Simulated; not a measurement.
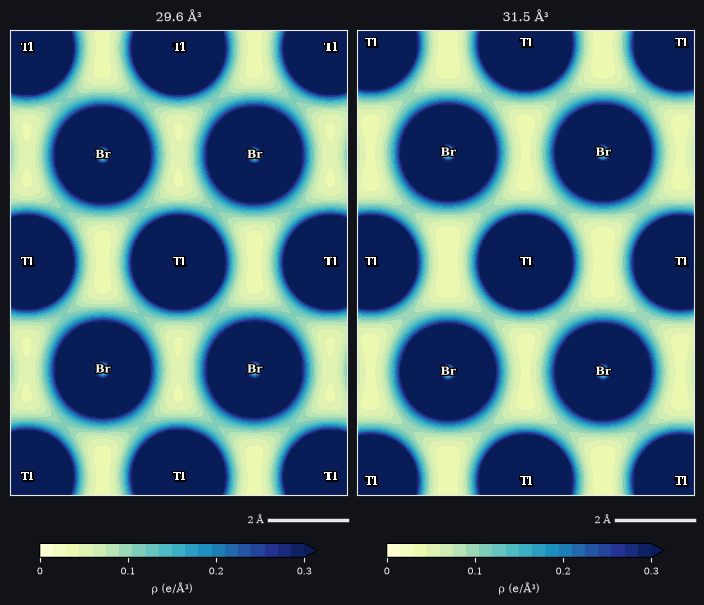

TlBr. The valence electron density of cells scaled evenly to different volumes (given per atom above each panel), on the (011̄) plane of each (indices in the axes of the cell below), at one length scale and on one colour scale.

These are results of an electronic-structure code, Kohn-Sham DFT of a periodic cell, HSE06, built-in PAW, not measurements.

In a PAW calculation such maps are meaningful between the atoms, not at the nuclei.

The largest cell:

```
CELL_PARAMETERS angstrom
3.98000 0.00000 0.00000
0.00000 3.98000 0.00000
0.00000 0.00000 3.98000
ATOMIC_POSITIONS crystal
Tl 0.00000 0.00000 0.00000
Br 0.50000 0.50000 0.50000
```

| volume (Å³/atom) | Tl–Br contact in the plane (Å) | ρ at its midpoint (e/Å³) | pressure (GPa) | gap on the mesh (eV) | 
| --- | --- | --- | --- | --- |
| 29.63 | 3.376 | 0.106 | 2.9 | 2.34 | 
| 30.89 | 3.424 | ? | ? | ? | 
| 31.52 | 3.447 | 0.094 | 1.0 | 2.55 | 

What values belong in the row with question marks?

Answer. Over the known rows ln ρ falls by 1.69 per Å of Tl–Br distance (the line through the two), which gives 0.098 e/Å³ at 3.424 Å; the calculation gives 0.098 e/Å³. For the pressure, a straight line in volume between the neighbouring rows gives 1.6 GPa; the calculation gives 1.6. For the gap on the mesh, a straight line in volume between the neighbouring rows gives 2.48 eV; the calculation gives 2.48.

Timing: 3 timed runs behind this (HSE06 single point; inputs of 2 atoms) needed 13 to 15 s of wall time each, on one NVIDIA H100 GPU, with 2 threads of AMD EPYC 7R13 (Zen 3). The hosts were shared, so the times are rough. The program was a development build.
